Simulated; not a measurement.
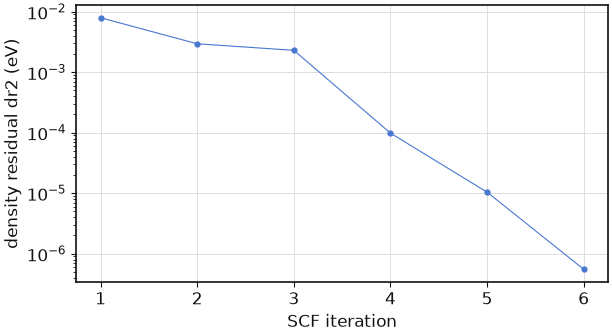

The plot shows the SCF iterations of a calculation: density residual dr2. The starting density is a sum of atomic densities corrected by a trained network.

Te$_{2}$Mo (3 atoms in the cell), run with an electronic-structure code.

```
crystal:
  lattice:
    - [3.5371201374, 0.0, 0.0]
    - [-1.7685600687, 3.0632358953, 0.0]
    - [0.0, 0.0, 7.8268333715]
  atoms:
    - { symbol: Te, position: [0.3333333333, 0.6666666667, 0.7705163254] }
    - { symbol: Te, position: [0.3333333333, 0.6666666667, 0.2294836746] }
    - { symbol: Mo, position: [0.0, 0.0, 0.0] }
kpoints:
  mp_grid: { grid: [6, 6, 2] }
hamiltonian:
  xc: pbe
scf:
  occupations: { method: fixed }
  n_extra_bands: 4
  eigensolver: { kind: dense }
output:
  forces: true
  stress: true
  eigenvalues: true
```

Run as:
```bash
dft run input.yaml --threads 4 --pin off --max-ram 4608MiB --backend cpu --events-out ev --progress --plain --runs-dir out
```

How did this run end?

It did not finish: the time limit cut it off after 6 iterations. The residual is still falling at the last step (down to 6 × 10⁻⁷).

What is the residual at the start and at the end?

It starts near 8 × 10⁻³ and ends near 6 × 10⁻⁷ eV.

Timing: the run behind this (3 atoms in its input) was stopped at its time limit after 56 s of wall time on 4 threads of Arm Neoverse V2, with a peak memory of 1.7 GiB. The host was shared, so the time is rough. The program was a development build.
